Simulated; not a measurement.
A series of calculations on BaAu2

## 1. Relaxation

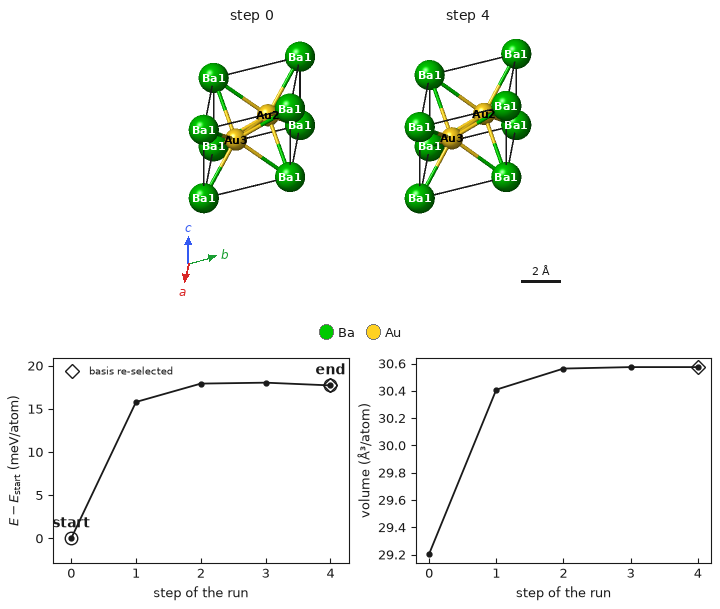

First and last geometry of a relaxation of crystalline BaAu2 (set up in P6/mmm), with the history of the run. A ball-and-stick model of the cell of the calculation, seen from a free direction.

Case: relaxed at -3 GPa.

Computed with DFT r2SCAN, scalar-relativistic, plane waves, PAW. Set-up: plane-wave cutoff 500 eV; k-point mesh 12 × 12 × 10; occupations gaussian; smearing width 0.1 eV; target pressure -3 GPa; no spin polarisation; cell and atoms relaxed; force threshold 0.008 eV/Å; at most 50 steps.

### Did the run converge, and what did it change?

It converged. No atom moves by more than 0.005 Å relative to the cell. The volume changes by +4.7 %, with a = b 4.884 → 4.898 Å (+0.3 %), c 4.242 → 4.415 Å (+4.1 %). Some distances before and after: Ba1–Au2 3.528 → 3.587 Å, Au2–Au3 2.820 → 2.828 Å. The space group stays P6/mmm (No. 191). The energy rises by 17.7 meV per atom in 3 accepted moves (4 points after the start). With the target pressure of -3 GPa, the enthalpy E + pV changes by −7.9 meV per atom. All forces vanish by symmetry, so only the cell relaxes. Pressure: −1.47 GPa at the start and −3.00 GPa at the end. At 1 point the geometry stayed and the basis and grid were re-selected for the new cell (energy shift of 0.3 meV per atom at most each time).

```tsv
step	E − E(0), meV/atom	pressure, GPa	volume, Å³/atom	note
0	0.00	-1.47	29.205	
1	15.80	-3.02	30.409	
2	17.93	-3.07	30.563	
3	18.04	-3.01	30.574	
4	17.72	-3.00	30.574	same geometry, new basis
```

## 2. Relaxation

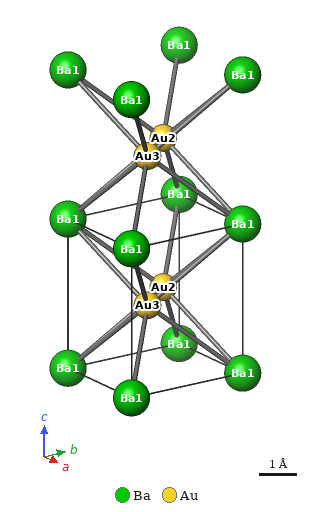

This is the input geometry for a relaxation of solid BaAu2 (set up in P6/mmm). Style: ball-and-stick. Shown: the cell of the calculation, repeated 1 × 1 × 2 with one cell outlined, slightly off an axis.

The calculation used DFT r2SCAN, scalar-relativistic, plane waves, PAW.

Input
```yaml
crystal:
  lattice:
    - [4.8040017148, 0.0, 0.0]
    - [-2.4020008574, 4.1603875249, 0.0]
    - [0.0, 0.0, 4.119]
  atoms:
    - { symbol: Ba, position: [0.0, 0.0, 0.0] }
    - { symbol: Au, position: [0.3333333333, 0.6666666667, 0.5] }
    - { symbol: Au, position: [0.6666666667, 0.3333333333, 0.5] }
basis:
  ecutwfc: 500
kpoints:
  mp_grid: { grid: [12, 12, 10] }
hamiltonian:
  xc: r2scan
scf:
  occupations: { method: gaussian, width: 0.1 }
output:
  forces: true
  stress: true
  eigenvalues: true
  write_density: true
  write_potential: true
  elf: true
  volumetric_format: npy
relax:
  adjacent_minimum: "off"
  f_tol: 0.005
  max_steps: 80
  cell: { stress_tol: 0.05 }
```

Launched with:
```bash
dft run input.yaml --threads 1 --pin off --max-ram 2560MiB --backend cpu --events-out ev --progress --plain --runs-dir out
```

### Where does the relaxation end?

The atoms keep their places relative to the cell (all moves are under 0.005 Å). The volume changes by +3.4 %, with a = b 4.804 → 4.838 Å (+0.7 %), c 4.119 → 4.202 Å (+2.0 %). Some distances before and after: Ba1–Au2 3.455 → 3.495 Å, Au2–Au3 2.774 → 2.793 Å. The space group stays P6/mmm (No. 191). After 4 accepted moves (5 points after the start) the energy has fallen by 5.0 meV per atom. All forces vanish by symmetry, so only the cell relaxes. The pressure goes from 1.82 to 0.01 GPa. At 1 point the geometry stayed and the basis and grid were re-selected for the new cell (energy shift of 0.2 meV per atom at most each time).

The end point in the same view:

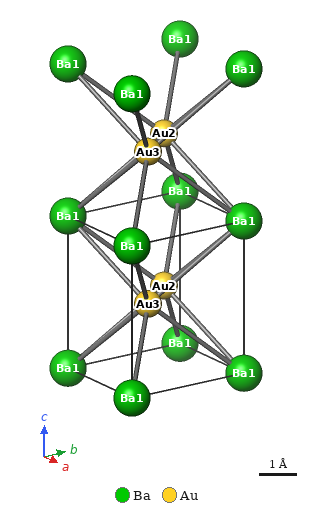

## 3. A change

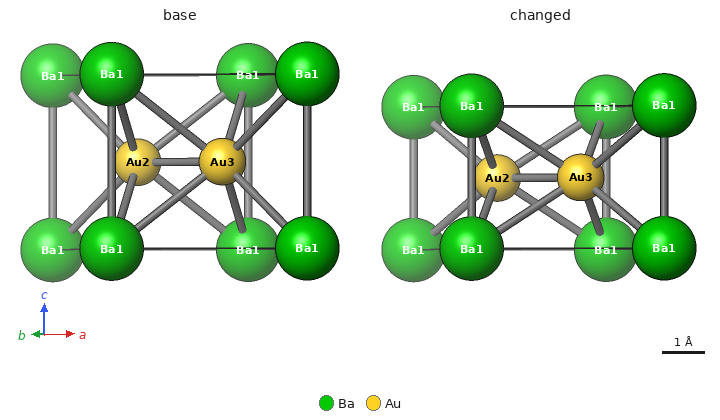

Left: a crystal of BaAu2 (set up in P6/mmm). Right: the same structure after one change, at the same scale. A ball-and-stick model of the cell of the calculation, seen from a free direction.

These are results of an electronic-structure code, DFT r2SCAN, scalar-relativistic, plane waves, PAW, not measurements. Set-up: plane-wave cutoff 500 eV; occupations gaussian; smearing width 0.1 eV; no spin polarisation. The k-mesh is chosen for each cell (12×12×10, 12×12×12).

The crystal is put under a hydrostatic pressure of 15 GPa. Cell and atoms are relaxed at that pressure.

### What does the change do?

The volume changes by −20.7 %, with a = b 4.838 → 4.762 Å (−1.6 %), c 4.202 → 3.441 Å (−18.1 %). The atoms keep their places relative to the cell (all moves are under 0.005 Å). Near-neighbour distances before and after: Ba–Ba 4.202 → 3.441 Å, Au–Ba 3.495 → 3.243 Å, Au–Au 2.793 → 2.749 Å. The space group stays P6/mmm (No. 191). It costs 234 meV per atom. (The two runs use different k-meshes.) The pressure goes from 0.0 to 15.0 GPa.

Timing: 3 of the runs behind this (inputs of 3 atoms) took 3.1 to 3.6 min of wall time each, on one thread of Arm Neoverse V1 or Arm Neoverse V2. Among them: r2SCAN cell relaxation, 3.1 min. The hosts were shared, and the program was a development build.
